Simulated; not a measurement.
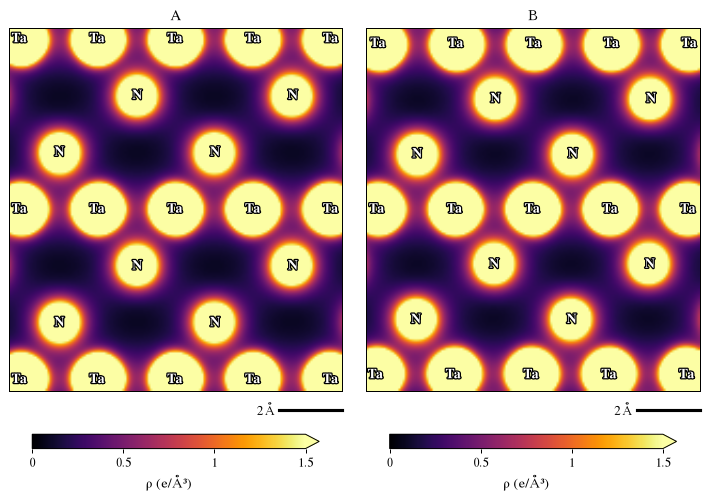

TaN. The valence charge density (pseudo) of two cells that differ in size and shape, on the (110) plane of each (indices in the axes of the calculation cell), at one length scale and on one colour scale; one has 9.9 and the other 10.3 Å³ an atom.

All numbers below come from an electronic-structure code, DFT, PBEsol, PAW with the program's default frozen-core files, scalar-relativistic.

Core electrons are frozen (PAW), and the valence fields are smoothed inside the atomic spheres.

The larger cell:

```cif
data_structure
_symmetry_space_group_name_H-M 'P 1'
_symmetry_Int_Tables_number 1
_cell_length_a 3.1090
_cell_length_b 3.1090
_cell_length_c 4.9180
_cell_angle_alpha 90.000
_cell_angle_beta 90.000
_cell_angle_gamma 120.000
_cell_volume 41.17
loop_
_atom_site_label
_atom_site_type_symbol
_atom_site_fract_x
_atom_site_fract_y
_atom_site_fract_z
_atom_site_occupancy
Ta1 Ta 0.00000 0.00000 0.00000 1
Ta2 Ta 0.00000 0.00000 0.50000 1
N1 N 0.33333 0.66667 0.25000 1
N2 N 0.66667 0.33333 0.75000 1
```

The smaller cell: a = 3.048 Å, b = 3.022 Å, c = 4.918 Å, α = 89.57°, β = 88.85°, γ = 119.13°.

### Which is the denser cell? Describe the effect of the change.

Panel B is the smaller cell, by 4 % in volume. From the larger cell to the smaller, the shortest Ta–N contact goes from 2.18 to 2.13 Å, and the density at its midpoint from 0.6 to 0.66 e/Å³; Ta–Ta goes from 2.46 to 2.46 Å; the pressure goes from 32 to 49 GPa.

Of two timed runs behind this (inputs of 4 atoms), the shorter took 6.7 s of wall time and the longer 15 s, on one thread of Arm Neoverse N1 or Arm Neoverse V1. Launch command: `dft run input.yaml --threads 1 --pin off --max-ram 6144MiB --backend cpu --events-out ev --progress --plain --runs-dir out`. The hosts were shared with other jobs. The program was a development build.
